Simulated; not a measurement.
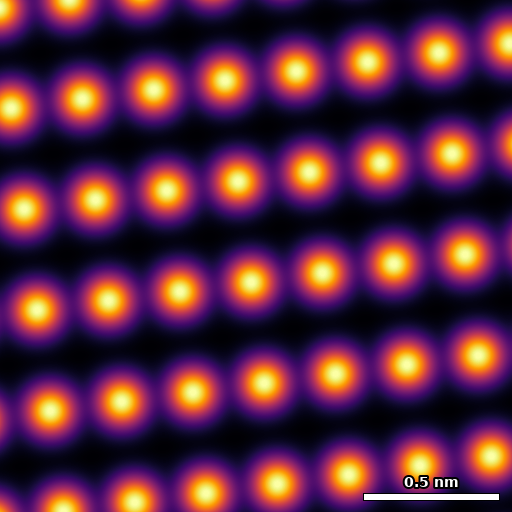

An image along [110] of one of the structures below (computed or model cells, partly hypothetical, each in its standard cell). Simulated incoherent Z contrast: every atom adds Z^1.7 spread by a probe of 1.30 Å full width; channelling and multiple scattering are left out. The probe carries 15 % of its weight in a tail 2.5 times as wide. The display is stretched by a gamma of 0.65; percentages refer to the linear signal.

A. Ba
Space group Pm-3m (No. 221). a = 3.808 Å, b = 3.808 Å, c = 3.808 Å, α = 90.00°, β = 90.00°, γ = 90.00°
```csv
atom,site,symmetry,x,y,z
Ba,1a,m-3m,0.0000,0.0000,0.0000
```

B. Ba
Space group Im-3m (No. 229). a = 4.758 Å, b = 4.758 Å, c = 4.758 Å, α = 90.00°, β = 90.00°, γ = 90.00°
```tsv
atom	site	symmetry	x	y	z
Ba	2a	m-3m	0.0000	0.0000	0.0000
```

C. Zr
Space group Fm-3m (No. 225). a = 4.556 Å, b = 4.556 Å, c = 4.556 Å, α = 90.00°, β = 90.00°, γ = 90.00°
```json
{"atom": "Zr", "site": "4a", "symmetry": "m-3m", "x": "0.0000", "y": "0.0000", "z": "0.0000"}
```

D. Ba
Space group P6_3/mmc (No. 194). a = 4.553 Å, b = 4.553 Å, c = 7.449 Å, α = 90.00°, β = 90.00°, γ = 120.00°
```tsv
atom	site	symmetry	x	y	z
Ba	2c	-6m2	0.3333	0.6667	0.2500
```

### Which of them gives this image?

A, Ba. Along [110] the projected cells are A 2.69 × 3.81 Å, 90°; B 2.38 × 3.36 Å, 90°; C 2.79 × 2.79 Å, 109°; D 3.94 × 7.45 Å, 90°. The image repeats as A does.

Structure A: coordinates from a relaxation with DFT, PBEsol, plane waves (420 eV) with PAW, scalar-relativistic; the starting structure was generated, so it need not be a known form of this composition.

Timing: 4 timed runs behind this needed 2.1 to 3.9 s of wall time each, on 2 to 4 threads (processor not recorded). Among them: PBEsol relaxation, 3.9 s on 2 threads. The program was a development build.
